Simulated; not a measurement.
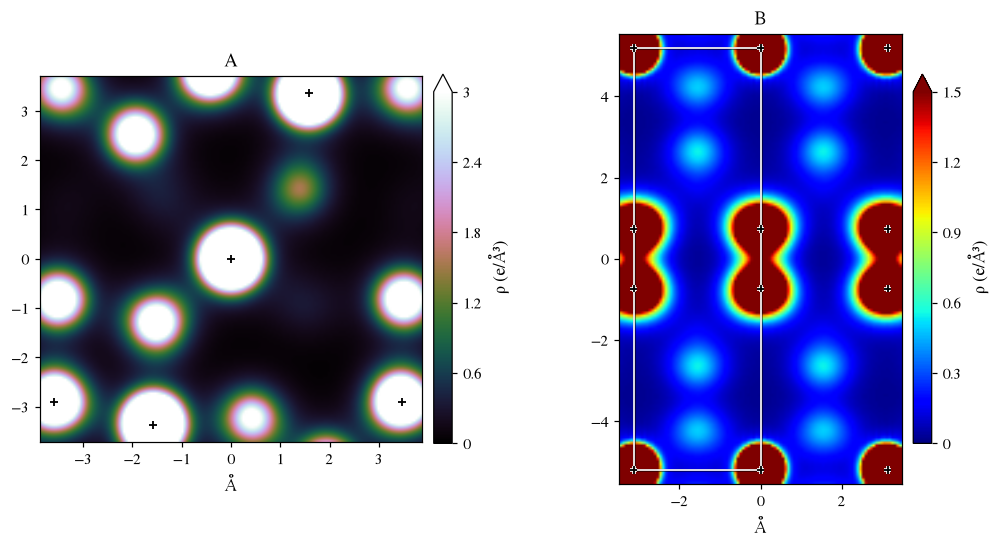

The valence charge density (pseudo) of 2 systems, each on a plane through atoms (crosses mark nuclei in the plane).

Theory: DFT r2SCAN, scalar-relativistic, plane waves, PAW.

System 1: SnO₂, the (111) plane of the conventional cell. Space group Pbcn; a cell that goes back to a database of computed crystals (as listed there, or changed since), not necessarily the ambient phase.

System 2: MgO₂, the (100) plane of the conventional cell. Space group R-3m; a structure from a database of computed crystals, not necessarily the ambient phase; changed on purpose from its base cell (strain -0.0100 x Voigt [1, 1, 0, 0, 0, 0], atoms carried along); computed pressure about 2 GPa in this cell.

```yaml
crystal:
  lattice:
    - [3.12539, 0.00000, 0.00000]
    - [-1.56270, 2.70667, 0.00000]
    - [0.00000, 0.00000, 10.38584]
  atoms:
    - { symbol: Mg, position: [0.00000, 0.00000, 0.00000] }
    - { symbol: Mg, position: [0.66667, 0.33333, 0.33333] }
    - { symbol: Mg, position: [0.33333, 0.66667, 0.66667] }
    - { symbol: O, position: [0.33333, 0.66667, 0.09579] }
    - { symbol: O, position: [0.00000, 0.00000, 0.42912] }
    - { symbol: O, position: [0.66667, 0.33333, 0.76245] }
    - { symbol: O, position: [0.33333, 0.66667, 0.23755] }
    - { symbol: O, position: [0.00000, 0.00000, 0.57088] }
    - { symbol: O, position: [0.66667, 0.33333, 0.90421] }
```

> Which map belongs to which system?

Panel A is system 1, SnO₂: the plane holds Sn and O. Sn–O (2.06 Å): ρ is about 0.65 e/Å³ halfway. Panel B is system 2, MgO₂: the plane holds Mg and O. O–O (1.47 Å): the density is about 1.8 e/Å³ at the midpoint.

Wall-clock times: r2SCAN single point (3 atoms), 4.1 s on one thread of AMD EPYC 9R45 (Zen 5); r2SCAN cell relaxation (12 atoms), 2.9 min on 2 threads of Intel Xeon Platinum 8259CL (Skylake/Cascade Lake). Launch command of the longer: `dft run input.yaml --threads 2 --pin off --max-ram 5120MiB --backend cpu --events-out ev --progress --plain --runs-dir out`. Each time covers all that its run computed. The hosts were shared, and the program was a development build.
